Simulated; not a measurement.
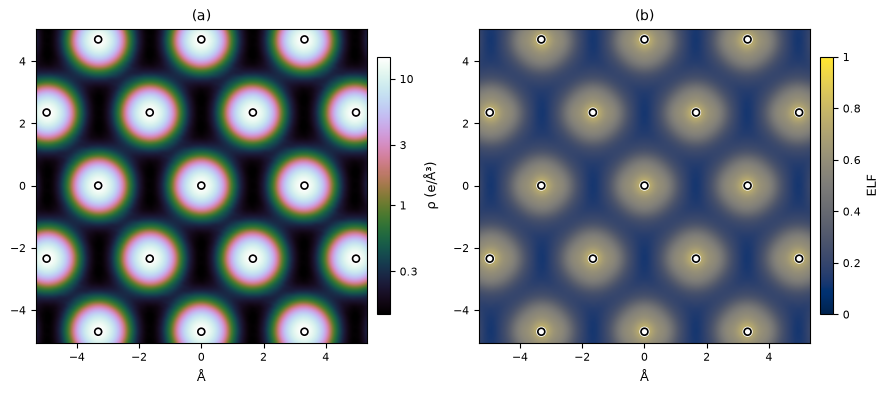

Figure 1: Au. (a) valence electron density; (b) ELF on the (101̄) plane of the conventional cell. Circles mark the nuclei in the plane (Au).

Space group Immm; a structure from a database of computed crystals, not necessarily the ambient phase; changed on purpose from its base cell (strain +0.0625 x Voigt [1, -1, 0, 0, 0, 0], atoms carried along); computed pressure about −4 GPa in this cell; computed without spin polarisation.

Theory: DFT r2SCAN, scalar-relativistic, plane waves, PAW.

The density is the valence pseudo-density of a PAW calculation; it isn't the true density close to the nuclei.

```
CELL_PARAMETERS angstrom
0.00000 3.10738 0.00000
0.00000 0.00000 3.31454
3.52170 0.00000 0.00000
ATOMIC_POSITIONS crystal
Au 0.00000 0.00000 0.00000
Au 0.50000 0.50000 0.50000
```

**What does the map show?**

- Atoms in the plane: Au.
- Au–Au (2.87 Å): ρ at the midpoint is about 0.28 e/Å³; the ELF is about 0.20 at the midpoint; no localised pair shows between them.
- Between the atoms the lowest density in this plane is 0.14 e/Å³.
- The features right at Au lie inside the PAW spheres, where the map follows smoothed inner orbitals and isn't to be read closely.

Run time: the r2SCAN single point behind this took 25 s of wall time on one thread of AMD EPYC 9R45 (Zen 5), with a peak memory of 0.86 GiB. The command was `dft run input.yaml --threads 1 --pin off --max-ram 2560MiB --backend cpu --events-out ev --progress --plain --runs-dir out`. The host was shared, so the time is rough. The program was a development build.
